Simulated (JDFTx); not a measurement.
Single-point calculation at one volume of an equation of state, with input and output: GaP

GaP (F-43m, 2 atoms in the cell), computed with Kohn-Sham DFT of a periodic cell, PBEsol, PseudoDojo-SR-PBEsol-0.4.1-standard, no spin polarisation (JDFTx 1.7.0 (patched build)).

The structure derives from an entry of the Crystallography Open Database. It belongs to a series of runs on one base structure; here: volume scaled by 0.98.

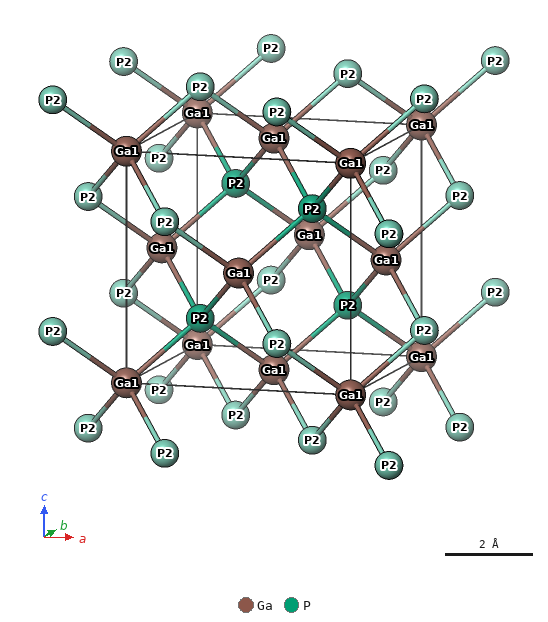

Fig. 1: The input geometry (ball-and-stick view of the cell 4 times as large as that of the calculation, set on its symmetry axes, seen slightly off an axis; neighbours outside the cell are drawn fainter; atoms are numbered from 1 in the order of the input).

### Summary

| quantity | value |
| --- | --- |
| outcome | converged |
| space group (tolerance 0.01 Å) | F-43m (216) |
| electrons treated | 18 |
| free energy | −2008.0750 eV |
| gap on the k-point mesh | 1.48 eV |
| pressure | 1.22 GPa |
| largest force (length of the vector) | under 0.001 eV/Å |
| hardware | 1 thread of Arm Neoverse V1, 24 GiB of memory available, shared host |
| wall time | 1.8 min |
| peak memory | 0.13 GiB |

### The input
```
lattice \
    0.0000000000     2.7069591804     2.7069591804 \
    2.7069591804     0.0000000000     2.7069591804 \
    2.7069591804     2.7069591804     0.0000000000
latt-scale 1.889726124626 1.889726124626 1.889726124626
coords-type Lattice
ion Ga     0.0000000000     0.0000000000     0.0000000000 1
ion P      0.7500000000     0.7500000000     0.7500000000 1

ion-species pseudo/Ga.upf
ion-species pseudo/P.upf
elec-cutoff 40 320
elec-ex-corr gga-PBEsol
kpoint-folding 8 8 8
elec-smearing Fermi 0.0018374661
elec-n-bands 15
electronic-SCF nIterations 100 energyDiffThreshold 1e-09
electronic-minimize nIterations 30 energyDiffThreshold 1e-7
forces-output-coords Cartesian

dump-name run.$VAR
dump End Ecomponents EigStats BandEigs Kpoints Forces Stress
```

Command:
```bash
jdftx -c 1 -i GaP.in -o GaP.out
```

### What the program printed
```
*************** JDFTx 1.7.0 (patched build) ***************

Input parsed successfully to the following command list (including defaults):
[... the input with its defaults ...]

---------- Setting up symmetries ----------

Found 48 point-group symmetries of the bravais lattice
Found 24 space-group symmetries with basis
Applied RMS atom displacement 0 bohrs to make symmetries exact.

---------- Initializing the Grid ----------
R =
[            0      5.11541      5.11541  ]
[      5.11541            0      5.11541  ]
[      5.11541      5.11541            0  ]
unit cell volume = 267.714
G =
[  -0.614143   0.614143   0.614143  ]
[   0.614143  -0.614143   0.614143  ]
[   0.614143   0.614143  -0.614143  ]
Minimum fftbox size, Smin = [  60  60  60  ]
Chosen fftbox size, S = [  60  60  60  ]

---------- Initializing tighter grid for wavefunction operations ----------
R =
[            0      5.11541      5.11541  ]
[      5.11541            0      5.11541  ]
[      5.11541      5.11541            0  ]
unit cell volume = 267.714
G =
[  -0.614143   0.614143   0.614143  ]
[   0.614143  -0.614143   0.614143  ]
[   0.614143   0.614143  -0.614143  ]
Minimum fftbox size, Smin = [  44  44  44  ]
Chosen fftbox size, S = [  48  48  48  ]

---------- Exchange Correlation functional ----------
Initalized PBEsol GGA exchange.
Initalized PBEsol GGA correlation.

---------- Setting up pseudopotentials ----------
Width of ionic core gaussian charges (only for fluid interactions / plotting) set to 0

Reading pseudopotential file 'pseudo/Ga.upf':
  'Ga' pseudopotential, 'PBESOL' functional
  Generated using ONCVPSP code by D. R. Hamann
  13 valence electrons, 3 orbitals, 6 projectors, 1001 radial grid points, with lMax = 2
    3D    l: 2   occupation: 10.0   eigenvalue: -0.704192
    4S    l: 0   occupation:  2.0   eigenvalue: -0.329374
    4P    l: 1   occupation:  1.0   eigenvalue: -0.094479
  Core radius for overlap checks: 1.84 bohrs.

Reading pseudopotential file 'pseudo/P.upf':
  'P' pseudopotential, 'PBESOL' functional
  Generated using ONCVPSP code by D. R. Hamann
  5 valence electrons, 2 orbitals, 6 projectors, 1001 radial grid points, with lMax = 2
    3S    l: 0   occupation:  2.0   eigenvalue: -0.511448
    3P    l: 1   occupation:  3.0   eigenvalue: -0.201377
  Core radius for overlap checks: 1.66 bohrs.

Initialized 2 species with 2 total atoms.

Folded 1 k-points by 8x8x8 to 512 k-points.

---------- Setting up k-points, bands, fillings ----------
Adding inversion symmetry to k-mesh for non-inversion-symmetric unit cell.
Reduced to 29 k-points under symmetry.
Computing the number of bands and number of electrons
Calculating initial fillings.
nElectrons:  18.000000   nBands: 15   nStates: 29

----- Setting up reduced wavefunction bases (one per k-point) -----
average nbasis = 3234.861 , ideal nbasis = 3234.862

---------- Setting up ewald sum ----------
Optimum gaussian width for ewald sums = 2.323331 bohr.
Real space sum over 1331 unit cells with max indices [  5  5  5  ]
Reciprocal space sum over 2197 terms with max indices [  6  6  6  ]

---------- Allocating electronic variables ----------
Initializing wave functions:  linear combination of atomic orbitals
Note: number of bands (15) exceeds available atomic orbitals (13)
Ga pseudo-atom occupations:   s ( 2 )  p ( 1 )  d ( 10 )
P pseudo-atom occupations:   s ( 2 )  p ( 3 )
	FillingsUpdate:  mu: +0.337976030  nElectrons: 18.000000
LCAOMinimize: Iter:   0  F: -73.7393285197829016  |grad|_K:  2.155e-03  alpha:  1.000e+00
	FillingsUpdate:  mu: +0.328057208  nElectrons: 18.000000
LCAOMinimize: Iter:   1  F: -73.7470617243241549  |grad|_K:  4.427e-05  alpha:  4.964e-01  linmin: -2.238e-01  cgtest:  6.466e-01
LCAOMinimize: Encountered beta<0, resetting CG.
	FillingsUpdate:  mu: +0.327960322  nElectrons: 18.000000
LCAOMinimize: Iter:   2  F: -73.7470660646018814  |grad|_K:  1.326e-05  alpha:  6.784e-01  linmin: -7.613e-04  cgtest:  1.215e-02
	FillingsUpdate:  mu: +0.328039009  nElectrons: 18.000000
LCAOMinimize: Iter:   3  F: -73.7470664487632490  |grad|_K:  7.577e-07  alpha:  6.683e-01  linmin: -1.136e-03  cgtest: -6.507e-02
	FillingsUpdate:  mu: +0.328036530  nElectrons: 18.000000
LCAOMinimize: Iter:   4  F: -73.7470664505073472  |grad|_K:  1.009e-07  alpha:  9.300e-01  linmin: -4.968e-05  cgtest: -7.171e-03
LCAOMinimize: Converged (|Delta F|<1.000000e-06 for 2 iters).

-------- Electronic minimization -----------
Will mix electronic density at each iteration.
	FillingsUpdate:  mu: +0.328036530  nElectrons: 18.000000
	FillingsUpdate:  mu: +0.308556694  nElectrons: 18.000000
SCF: Cycle:  0   F: -73.793967046171446   dF: -4.690e-02   |Residual|: 5.279e-02   |deigs|: 1.437e-01
	FillingsUpdate:  mu: +0.309079338  nElectrons: 18.000000
SCF: Cycle:  1   F: -73.795166981035550   dF: -1.200e-03   |Residual|: 2.967e-02   |deigs|: 7.337e-03
	FillingsUpdate:  mu: +0.311954355  nElectrons: 18.000000
SCF: Cycle:  2   F: -73.795385674392321   dF: -2.187e-04   |Residual|: 3.991e-03   |deigs|: 4.988e-03
	FillingsUpdate:  mu: +0.312098365  nElectrons: 18.000000
SCF: Cycle:  3   F: -73.795391577763596   dF: -5.903e-06   |Residual|: 1.821e-03   |deigs|: 1.306e-03
	FillingsUpdate:  mu: +0.312557740  nElectrons: 18.000000
SCF: Cycle:  4   F: -73.795393651646492   dF: -2.074e-06   |Residual|: 6.129e-04   |deigs|: 8.055e-04
	FillingsUpdate:  mu: +0.312531497  nElectrons: 18.000000
SCF: Cycle:  5   F: -73.795393980326978   dF: -3.287e-07   |Residual|: 3.294e-04   |deigs|: 3.630e-04
	FillingsUpdate:  mu: +0.312565049  nElectrons: 18.000000
SCF: Cycle:  6   F: -73.795394113451593   dF: -1.331e-07   |Residual|: 5.807e-05   |deigs|: 4.116e-04
	FillingsUpdate:  mu: +0.312563079  nElectrons: 18.000000
SCF: Cycle:  7   F: -73.795394145452278   dF: -3.200e-08   |Residual|: 3.918e-05   |deigs|: 2.879e-04
	FillingsUpdate:  mu: +0.312563759  nElectrons: 18.000000
SCF: Cycle:  8   F: -73.795394162529789   dF: -1.708e-08   |Residual|: 9.614e-06   |deigs|: 2.890e-04
	FillingsUpdate:  mu: +0.312564515  nElectrons: 18.000000
SCF: Cycle:  9   F: -73.795394166858372   dF: -4.329e-09   |Residual|: 4.076e-06   |deigs|: 2.345e-04
	FillingsUpdate:  mu: +0.312564689  nElectrons: 18.000000
SCF: Cycle: 10   F: -73.795394169668540   dF: -2.810e-09   |Residual|: 2.313e-06   |deigs|: 5.654e-04
	FillingsUpdate:  mu: +0.312564856  nElectrons: 18.000000
SCF: Cycle: 11   F: -73.795394170229670   dF: -5.611e-10   |Residual|: 9.885e-07   |deigs|: 2.351e-04
	FillingsUpdate:  mu: +0.312564907  nElectrons: 18.000000
SCF: Cycle: 12   F: -73.795394170599650   dF: -3.700e-10   |Residual|: 8.226e-07   |deigs|: 2.300e-04
SCF: Converged (|Delta E|<1.000000e-09 for 2 iters).

Setting wave functions to eigenvectors of Hamiltonian

# Stress tensor in Cartesian coordinates [Eh/a0^3]:
[ -4.13931e-05            0            0  ]
[            0 -4.13931e-05            0  ]
[            0            0 -4.13931e-05  ]

# Ionic positions in lattice coordinates:
ion Ga   0.000000000000000   0.000000000000000   0.000000000000000 1
ion P   0.750000000000000   0.750000000000000   0.750000000000000 1

# Forces in Cartesian coordinates:
force Ga  -0.000000000000000   0.000000000000000  -0.000000000000000 1
force P  -0.000000000000000   0.000000000000000  -0.000000000000000 1

# Energy components:
   Eewald =      -48.5647597498214196
       EH =       25.9146507432781306
     Eloc =      -66.0589112001305239
      Enl =      -37.0004715175276075
      Exc =      -22.7721638076734507
 Exc_core =        9.5067583252259187
       KE =       65.1795030364914396
-------------------------------------
     Etot =      -73.7953941701575218
       TS =        0.0000000004421345
-------------------------------------
        F =      -73.7953941705996499

IonicMinimize: Iter:   0  F: -73.795394170599650  |grad|_K:  2.582e-36
IonicMinimize: Converged (|grad|_K<1.000000e-04).

#--- Lowdin population analysis ---
# oxidation-state Ga +0.085
# oxidation-state P -0.040

Dumping 'run.eigStats' ...
	eMin: -0.255355 at state 20 ( [ +0.000000 +0.500000 +0.500000 ] spin 0 )
	HOMO: +0.286250 at state 0 ( [ +0.000000 +0.000000 +0.000000 ] spin 0 )
	mu  : +0.312565
	LUMO: +0.340503 at state 20 ( [ +0.000000 +0.500000 +0.500000 ] spin 0 )
	eMax: +0.758538 at state 20 ( [ +0.000000 +0.500000 +0.500000 ] spin 0 )
	HOMO-LUMO gap: +0.054252
	Optical gap  : +0.069878 at state 0 ( [ +0.000000 +0.000000 +0.000000 ] spin 0 )
Done!
```

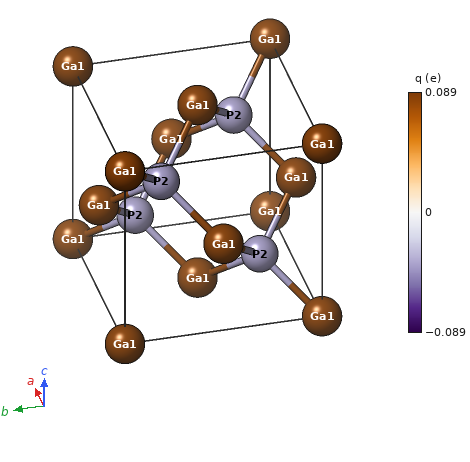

Fig. 2: Löwdin charges, as the colour of each atom (ball-and-stick view of the cell 4 times as large as that of the calculation, set on its symmetry axes, seen at an oblique angle; atoms are numbered from 1 in the order of the input). By element: Ga +0.09 and P −0.04 e.
